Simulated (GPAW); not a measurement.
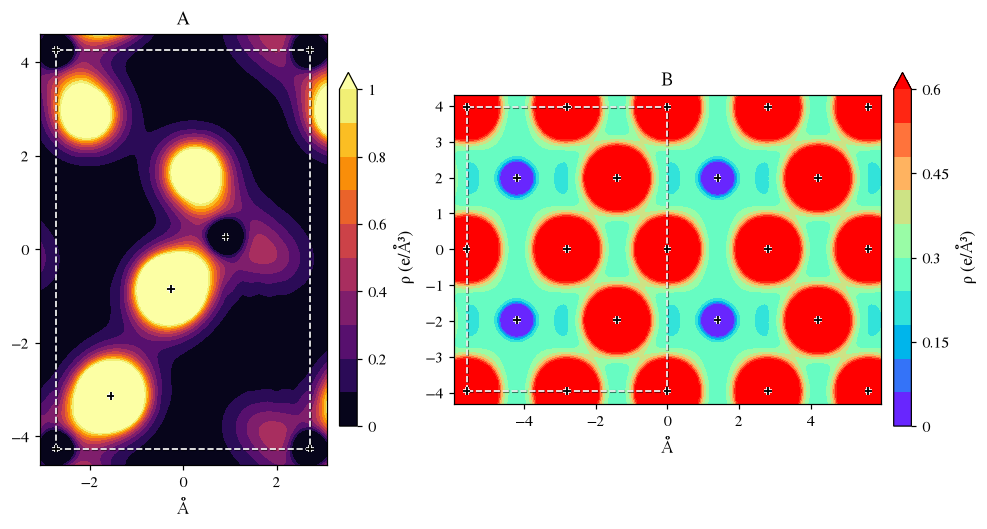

The valence electron density of 2 systems, each on a plane through atoms (crosses mark nuclei in the plane).

All numbers below come from Kohn-Sham DFT of a periodic cell, PBEsol, PAW data sets made by gpaw-setup for the functional in GPAW.

System 1: SiO₂, the (110) plane of the conventional cell. Space group P3₂21; a cell that goes back to a database of computed crystals (as listed there, or changed since), not necessarily the ambient phase; not relaxed (largest force 0.4 eV/Å); computed pressure about 5 GPa in this cell.

System 2: AlNi₃, the (101) plane of the conventional cell. Space group Fm-3m; a cell that goes back to a database of computed crystals (as listed there, or changed since), not necessarily the ambient phase; spin-polarised.

```
Ni Al
1.0
     5.60378    0.00000    0.00000
     0.00000    5.60378    0.00000
     0.00000    0.00000    5.60378
Ni Al
12 4
Direct
  0.75000 0.25000 0.25000
  0.25000 0.75000 0.25000
  0.25000 0.25000 0.75000
  0.75000 0.75000 0.75000
  0.00000 0.00000 0.00000
  0.50000 0.50000 0.00000
  0.50000 0.00000 0.50000
  0.00000 0.50000 0.50000
  0.25000 0.25000 0.25000
  0.75000 0.75000 0.25000
  0.75000 0.25000 0.75000
  0.25000 0.75000 0.75000
  0.50000 0.00000 0.00000
  0.00000 0.50000 0.00000
  0.00000 0.00000 0.50000
  0.50000 0.50000 0.50000
```

Which map belongs to which system?

Panel A is system 1, SiO₂: the plane holds Si and O. Si–O (1.62 Å): the density is about 1.2 e/Å³ at the midpoint. Panel B is system 2, AlNi₃: the plane holds Ni and Al. Ni–Ni (2.43 Å): ρ is about 0.36 e/Å³ halfway.

Of two timed runs behind this (inputs of 4 to 9 atoms), the shorter needed 62 s of wall time and the longer 67 s, on one thread of AMD EPYC 9R45 (Zen 5) or Arm Neoverse V1. Among them: PBEsol single point, 62 s. The hosts were shared, so the times are rough.
